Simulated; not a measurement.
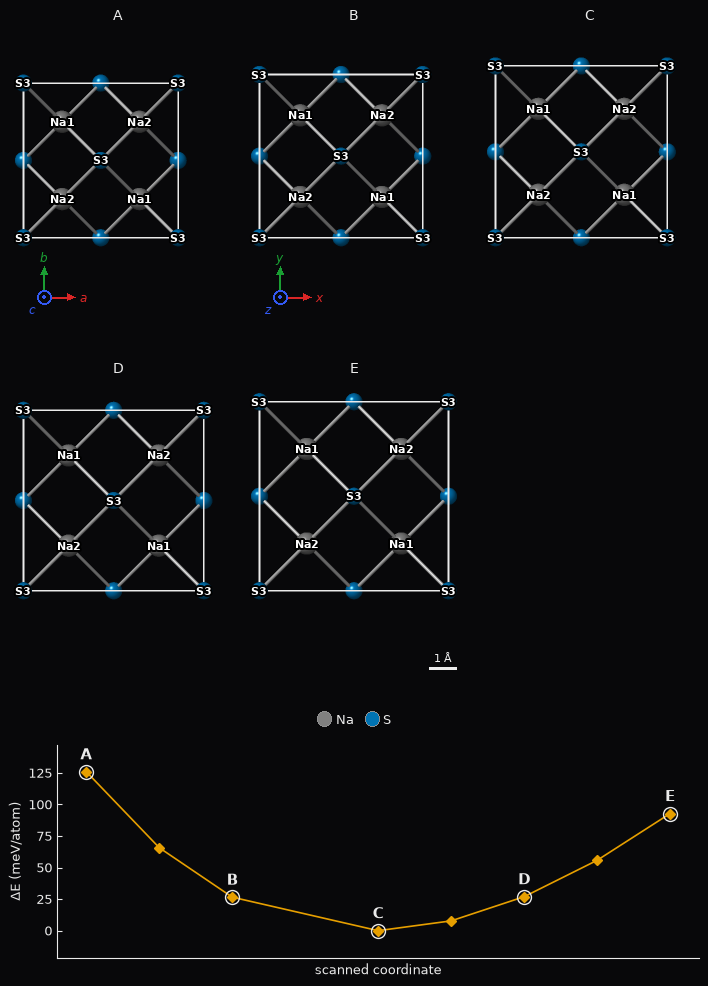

A scan of solid Na₂S (Fm-3m) along one coordinate. x, y and z are the Cartesian axes of the input. A ball-and-stick model of the conventional cell (4 times the calculation's cell), seen along the c axis. Lengths and directions refer to the drawn axes.

Computed with DFT r2SCAN, scalar-relativistic, plane waves, PAW. (plane-wave cutoff 500 eV; k-point mesh 6 × 6 × 6; occupations gaussian; smearing width 0.05 eV; no spin polarisation). Energies (free energies at the smearing named) are counted from the cell as listed in its source, which wasn't relaxed.

### Which coordinate changes from frame to frame?

The cell is strained equally along x and y, with the atoms kept at their fractional coordinates. In the frames the strain is −0.10 (A), −0.05 (B), 0.00 (C), 0.05 (D), 0.10 (E). Of the computed points the lowest is at the strain 0.00, 0.0 meV/atom. At the ends of the scan the energy is 125.9 meV/atom (−0.10) and 92.8 meV/atom (0.10). The distortion takes the space group from Fm-3m to I4/mmm. At the strain −0.10 the cell of the drawing goes a 6.526 → 5.873 Å, b 6.526 → 5.873 Å.

Run times: 8 of the runs behind this (r2SCAN single point; inputs of 3 atoms) took 3.4 to 4.5 s of wall time each (median 4 s), on one thread (processor not recorded). The program was a development build.
